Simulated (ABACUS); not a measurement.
# BaLiF3: relaxation of cell and atoms

- system: BaLiF3 (Pm-3m, 5 atoms in the cell)
- method: Kohn-Sham DFT of a periodic cell, PBE, SSSP 1.3 efficiency PBE (ABACUS 3.10.1)

The structure derives from a Materials Project entry.

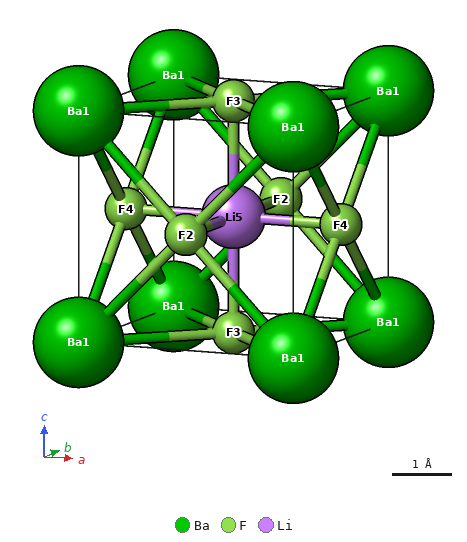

Fig. 1: The input geometry (ball-and-stick view of the cell of the calculation, seen slightly off an axis; atoms are numbered from 1 in the order of the input). An atom can appear more than once, as a periodic image.

### The input
```
INPUT_PARAMETERS
suffix              BaLiF3
calculation         cell-relax
basis_type          pw
pseudo_dir          ./
symmetry            1
dft_functional      pbe
ecutwfc             55
pseudo_rcut         10
nspin               1
nbands              21
ks_solver           dav
smearing_method     fd
smearing_sigma      0.00367493
scf_thr             1e-08
scf_nmax            100
mixing_type         broyden
mixing_beta         0.7
cal_force           1
cal_stress          1
ecutrho             440
relax_nmax          60
force_thr_ev        0.005
relax_method        cg
out_stru            1
stress_thr          1
press1              200
press2              200
press3              200
kpar                4
```

### File STRU
```
ATOMIC_SPECIES
Ba 137.3270 Ba.pbe-spn-kjpaw_psl.1.0.0.UPF
F 18.9984 f_pbe_v1.4.uspp.F.UPF
Li 6.9400 li_pbe_v1.4.uspp.F.UPF

LATTICE_CONSTANT
1.8897261246

LATTICE_VECTORS
3.9885816400 0.0000000000 0.0000000000
0.0000000000 3.9885816400 0.0000000000
0.0000000000 0.0000000000 3.9885816400

ATOMIC_POSITIONS
Direct

Ba
0.0
1
0.0000000000 0.0000000000 0.0000000000 1 1 1

F
0.0
3
0.5000000000 0.0000000000 0.5000000000 1 1 1
0.5000000000 0.5000000000 0.0000000000 1 1 1
0.0000000000 0.5000000000 0.5000000000 1 1 1

Li
0.0
1
0.5000000000 0.5000000000 0.5000000000 1 1 1
```

### File KPT
```
K_POINTS
0
Gamma
6 6 6 0 0 0
```

Run on 4 threads of Intel Xeon (Granite Rapids), 128 GiB of memory available, shared host.

Run as:
```bash
OMP_NUM_THREADS=1 mpirun -np 4 abacus > log
```

### What the program printed
```
ABACUS v3.10.1

               Atomic-orbital Based Ab-initio Computation at UStc

 ------------------------------------------------------------------------------------

 READING GENERAL INFORMATION
                           global_out_dir = OUT.BaLiF3/
                           global_in_card = INPUT
                               pseudo_dir = ./
                              orbital_dir =
                                    DSIZE = 4
                                    GSIZE = 1

 READING UNITCELL INFORMATION
                                    ntype = 3
                  lattice constant (Bohr) = 1.88973
              lattice constant (Angstrom) = 1

 READING ATOM TYPE 1
                               atom label = Ba
                      L=0, number of zeta = 1
                      L=1, number of zeta = 1
                      L=2, number of zeta = 1
             number of atom for this type = 1

 READING ATOM TYPE 2
                               atom label = F
                      L=0, number of zeta = 1
                      L=1, number of zeta = 1
                      L=2, number of zeta = 1
             number of atom for this type = 3

 READING ATOM TYPE 3
                               atom label = Li
                      L=0, number of zeta = 1
                      L=1, number of zeta = 1
                      L=2, number of zeta = 1
             number of atom for this type = 1

                        TOTAL ATOM NUMBER = 5
DIRECT COORDINATES
    atom                   x                   y                   z     mag                  vx                  vy                  vz
taud_Ba1            0.0000000000        0.0000000000        0.0000000000  0.0000        0.0000000000        0.0000000000        0.0000000000
taud_F1            0.5000000000        0.0000000000        0.5000000000  0.0000        0.0000000000        0.0000000000        0.0000000000
taud_F2            0.5000000000        0.5000000000        0.0000000000  0.0000        0.0000000000        0.0000000000        0.0000000000
taud_F3            0.0000000000        0.5000000000        0.5000000000  0.0000        0.0000000000        0.0000000000        0.0000000000
taud_Li1            0.5000000000        0.5000000000        0.5000000000  0.0000        0.0000000000        0.0000000000        0.0000000000

                          Volume (Bohr^3) = 428.205
                             Volume (A^3) = 63.4534

 Lattice vectors: (Cartesian coordinate: in unit of a_0)
             +3.98858                  +0                  +0
                   +0            +3.98858                  +0
                   +0                  +0            +3.98858
 Reciprocal vectors: (Cartesian coordinate: in unit of 2 pi/a_0)
            +0.250716                  -0                  +0
                   -0           +0.250716                  -0
                   +0                  -0           +0.250716
 The esolver type has been set to : ksdft_pw

 !!!!!!!!!!!!!!!!!!!!!!!!!!!!!!!!!!!!!!!!!!!!!!!!!!!!!!!!!
                         NOTICE
 !!!!!!!!!!!!!!!!!!!!!!!!!!!!!!!!!!!!!!!!!!!!!!!!!!!!!!!!!

 PAW POTENTIAL IS NOT SUPPORTED
 CHECK IN FILE : OUT.BaLiF3/warning.log

 !!!!!!!!!!!!!!!!!!!!!!!!!!!!!!!!!!!!!!!!!!!!!!!!!!!!!!!!!
                         NOTICE
 !!!!!!!!!!!!!!!!!!!!!!!!!!!!!!!!!!!!!!!!!!!!!!!!!!!!!!!!!
 Check in file : OUT.BaLiF3/warning.log
```

### File warning.log
```
Pseudopot_upf::read_pseudo_upf201_header  warning : PAW POTENTIAL IS NOT SUPPORTED
```

### What the run reported

```json
{"quantity": "outcome", "value": "refused by the program"}
{"quantity": "space group (tolerance 0.01 Å)", "value": "Pm-3m (221)"}
{"quantity": "electrons treated", "value": "34"}
```

### Diagnosis

The program refused the input: “PAW POTENTIAL IS NOT SUPPORTED”

Time and hardware: the PBE cell relaxation behind this (5 atoms in its input) lasted 0.21 s of wall time on 4 MPI ranks of Intel Xeon 6975P-C (Granite Rapids). The machine was shared with other jobs, which can slow a run.
